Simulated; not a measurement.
# AlO₂: what the fields show

Input file:

```
crystal:
  lattice:
    - [1.488162, -5.402833, 0.0]
    - [1.488162, 5.402833, 0.0]
    - [0.0, 0.0, 3.646612]
  atoms:
    - { symbol: Al, position: [0.668133, 0.331867, 0.75] }
    - { symbol: Al, position: [0.331867, 0.668133, 0.25] }
    - { symbol: O, position: [0.061072, 0.938928, 0.75] }
    - { symbol: O, position: [0.938928, 0.061072, 0.25] }
    - { symbol: O, position: [0.294184, 0.705816, 0.75] }
    - { symbol: O, position: [0.705816, 0.294184, 0.25] }
hamiltonian:
  xc: r2scan
  pseudopotentials: { kind: paw }
kpoints:
  mp_grid: { grid: [9, 9, 7] }
  band_path:
    path:
      - [[0.0, 0.0, 0.0], [0.2689669431, 0.2689669431, 0.0], [0.0, 0.5, 0.0], [0.0, 0.5, 0.5], [0.2689669431, 0.2689669431, 0.5], [0.0, 0.0, 0.5], [0.0, 0.0, 0.0], [-0.5, 0.5, 0.0], [-0.2689669431, 0.7310330569, 0.0], [-0.2689669431, 0.7310330569, 0.5], [-0.5, 0.5, 0.5], [-0.5, 0.5, 0.0]]
      - [[0.0, 0.0, 0.5], [-0.5, 0.5, 0.5]]
    npoints: 14
scf:
  occupations: { method: fermi_dirac, width: 0.05 }
  n_extra_bands: 15
output:
  forces: true
  stress: true
  eigenvalues: true
  fatbands: false
  write_density: true
  write_potential: true
  elf: true
  volumetric_format: npy
```

Command:

```sh
dft run input.yaml --threads 2 --pin off --max-ram 5632MiB --backend cpu --events-out ev --progress --plain --runs-dir out
```

Below, planes, directions and counts refer to the conventional cell (a = 2.98 Å, b = 10.81 Å, c = 3.65 Å, α = 90.00°, β = 90.00°, γ = 90.00°).

Space group Cmcm; a cell that goes back to a database of computed crystals (as listed there, or changed since), not necessarily the ambient phase; not relaxed (largest force 0.8 eV/Å); computed pressure about −7 GPa in this cell.

These are results of Kohn-Sham DFT of a periodic cell, r2SCAN, built-in PAW, not measurements.

The density is the valence pseudo-density of a PAW calculation; it isn't the true density close to the nuclei.

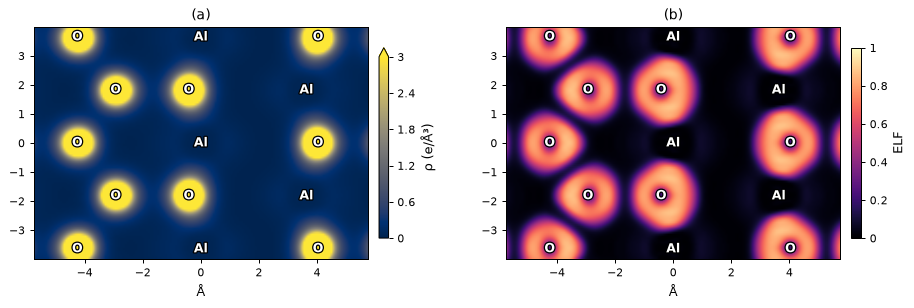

Figure 1. (a) valence electron density; (b) electron localisation function on the (100) plane of the conventional cell.

> Read the bonding off the picture.

- The section cuts through Al and O sites.
- Al–O (1.87 Å): ρ is about 0.63 e/Å³ halfway; the ELF peaks at about 0.85 in the valence shell of O, 0.6 Å from its nucleus, and is about 0.80 at the midpoint.
- Between the atoms the lowest density in this plane is 0.02 e/Å³.
- The ELF also peaks beside O, away from the bonds: lone-pair regions.

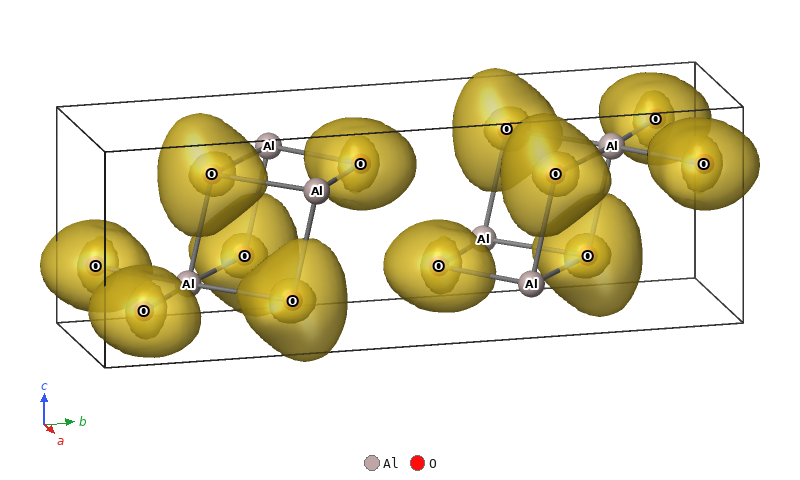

Figure 2. Isosurface of the electron localisation function at 0.7 (yellow), seen slightly off an axis. Only the valence region is drawn (cores and ρ < 0.01 e/Å³ removed). Sticks mark near contacts.

> Identify the bonds, lone pairs and shells in this picture.

The surface consists of eight regions on O in which the atom's valence shell and bonds are merged, counted in one cell of 12 atoms. Regions shared between cells count once. Profiles from the grid: Al–O (2.02 Å): the ELF peaks at about 0.85 in the valence shell of O, 0.7 Å from its nucleus, and is about 0.75 at the midpoint.

> Does the calculation give a band gap?

It is gapless in this calculation (a metal or semimetal).

Run time: a run of the r2SCAN band structure behind this (6 atoms in its input) took 17 s (wall time) on 2 threads of AMD EPYC 7R43 (Zen 3), with a peak memory of 0.72 GiB. The host was shared with other jobs. The program was a development build.
